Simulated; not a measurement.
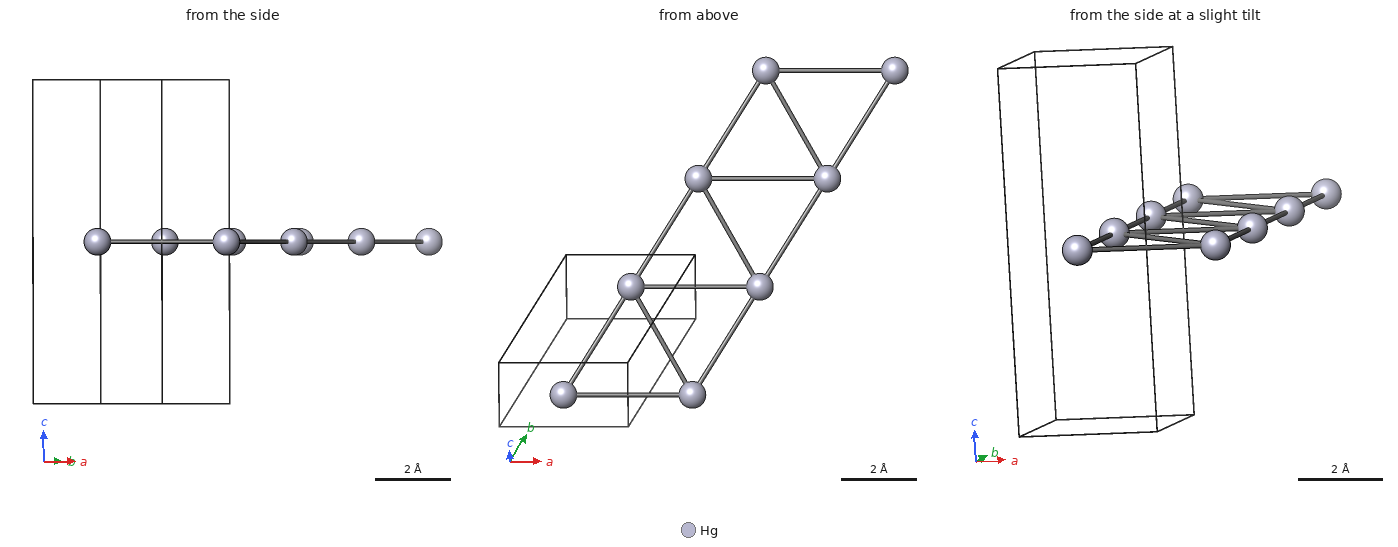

A ball-and-stick picture of a periodic sheet, seen from the side, from above and from the side at a slight tilt. The surface normal points up in side views; the box is the simulation cell. 2×3 cells are drawn in the plane, with atoms at the edges repeated.

The cell holds 1 Hg.

**What height do the atoms span?**

About 0.0 Å from the lowest to the highest atom, with about 9 Å of vacuum to the next image.

**How are the atoms bonded?**

The neighbours of Hg are six Hg at about 3.3 to 3.5 Å. The bonds build Hg layers parallel to the surface.

The structure was taken from a structure listed in the Materials Project. The cell was then strained or its atoms displaced on purpose. It went into a calculation with the program.

Run time: the PBE single point behind this needed 17 s of wall time on one thread (processor not recorded). The program was a development build.
